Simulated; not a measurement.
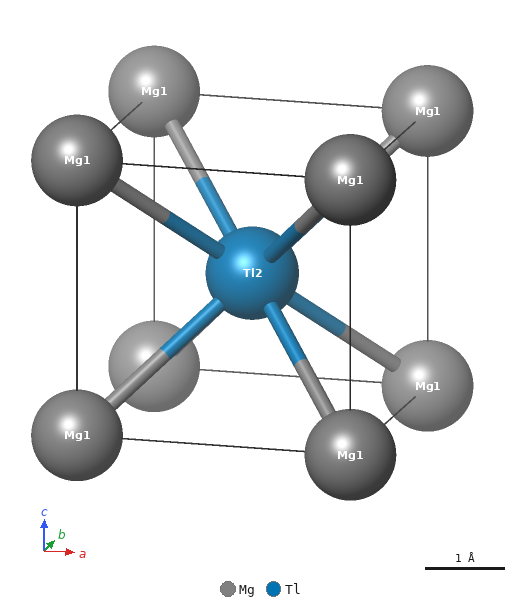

The starting point is a symmetric starting cell of MgTl. The picture is a ball-and-stick view of the cell of the calculation, seen slightly off an axis.

Theory: DFT PBEsol, scalar-relativistic, plane waves, PAW. Settings: plane-wave cutoff 420 eV; k-point mesh 12 × 12 × 12; occupations gaussian; smearing width 0.1 eV; no spin polarisation.

Now this is done to it. All lengths are scaled by +4.4 % (volume +13.8 %), the atoms keeping their fractional coordinates. No relaxation follows. The starting cell wasn't computed here and needn't be at equilibrium, so the pressure needn't be due to the change alone.

### What does the calculation give for the changed structure?

Among the bonded contacts that change: Mg–Tl 3.148 → 3.286 Å. The space group stays Pm-3m (No. 221). The pressure is −4.0 GPa (not all of it need come from the change, since the unchanged cell can be under pressure at this level too). All forces vanish by symmetry.

The changed structure in the same view:

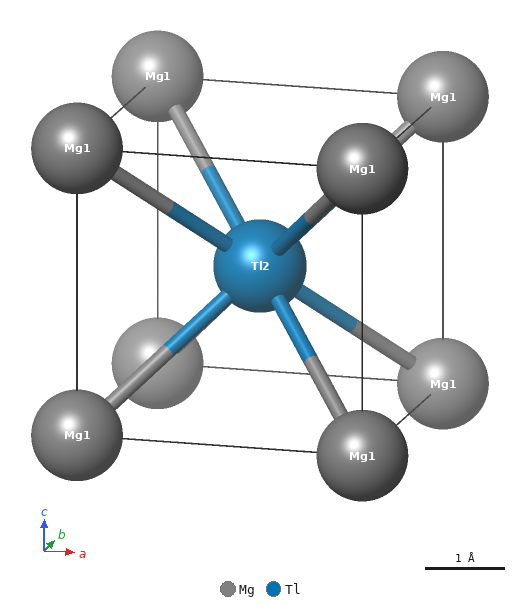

The PBEsol single point behind this (2 atoms in its input) took 7.1 s on one thread (processor not recorded). Launch command: `dft run input.yaml --threads 1 --pin off --max-ram 1331MiB --backend cpu --events-out ev --progress --plain --runs-dir out`. The program was a development build.
